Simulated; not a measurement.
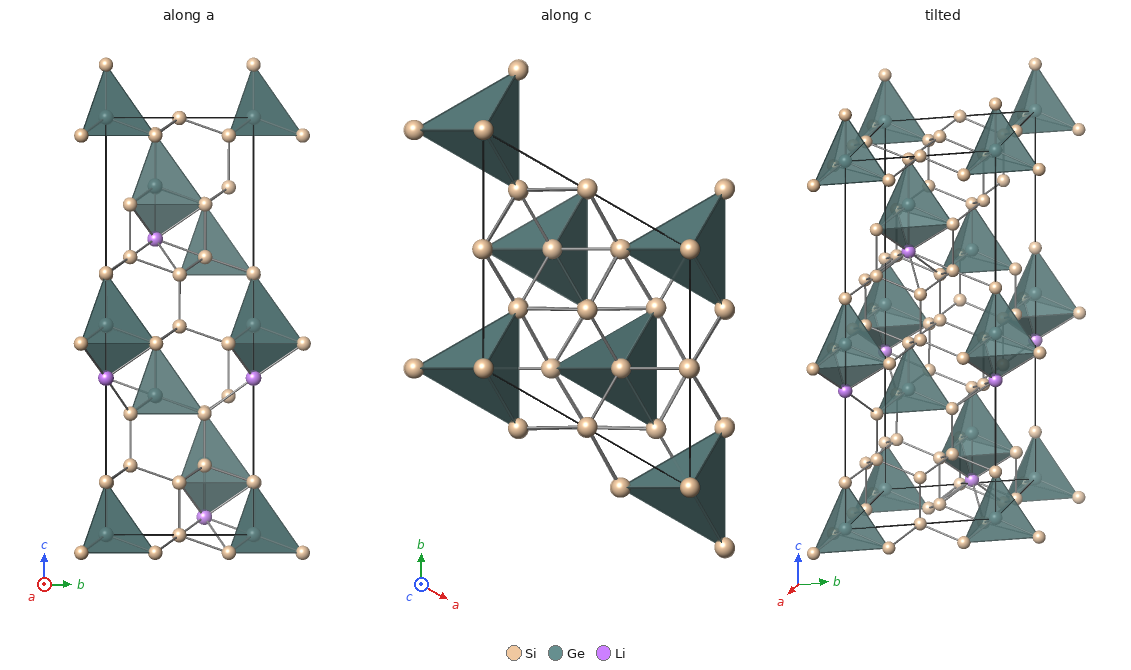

The structure above is drawn in polyhedral style and viewed along the a axis, along the c axis and slightly off an axis. The frame is the conventional unit cell; atoms at its boundary are shown with their periodic copies. Some atoms of the next cells are drawn as well.

The composition is LiSi$_{14}$Ge$_{2}$.

**To which atoms is each Li bonded?**

Nine Si and one Ge.

**Does the bonding give isolated units, chains, sheets or a framework?**

The bonds build a three-dimensional framework.

The cell started as a structure listed in the Materials Project, repeated into a supercell with a point defect put in. Later steps of the study changed the cell or its atoms. The atoms were relaxed in a fixed cell with DFT PBE, scalar-relativistic, plane waves, PAW.

Run time: the PBE relaxation behind this (17 atoms in its input) took 29 s on 4 threads of Intel Xeon Platinum 8259CL (Skylake/Cascade Lake), with a peak memory of 0.94 GiB. The host was shared with other jobs. The program was a development build.
